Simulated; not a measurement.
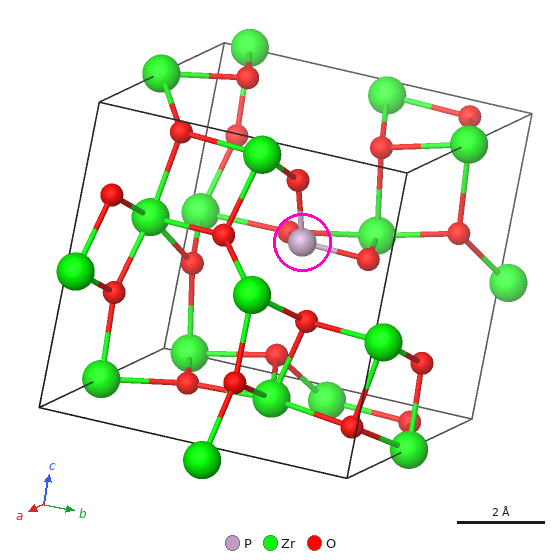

View slightly off an axis, drawn as a ball-and-stick model. One supercell is outlined, and atoms on its boundary appear in each equivalent place. The host is ZrO2, in a cell of 24 sites, and the cell is neutral. A ring marks the defect's site.

What imperfection does the supercell contain?

Phosphorus on a zirconium site (a substitutional impurity). It is bonded to three O in a trigonal pyramidal arrangement at about 1.6 Å. Some metal-metal contacts may not be counted.

Run with DFT PBEsol, scalar-relativistic, plane waves, PAW and these settings: 420 eV cutoff, a 2×2×2 k-point mesh, Gaussian smearing of 0.02 eV, collinear spins.

Does the calculation give a net moment?

Yes, a net moment of 1.0 μB per cell in this solution.

The atoms were relaxed in the host's cell with the program, DFT PBEsol, scalar-relativistic, plane waves, PAW.

The PBEsol relaxation behind this (24 atoms in its input) took 41 s of wall time on 8 threads of Intel Xeon Platinum 8581C (Emerald Rapids), with a peak memory of 1.5 GiB. The machine was shared, so the time is rough. The program was a development build.
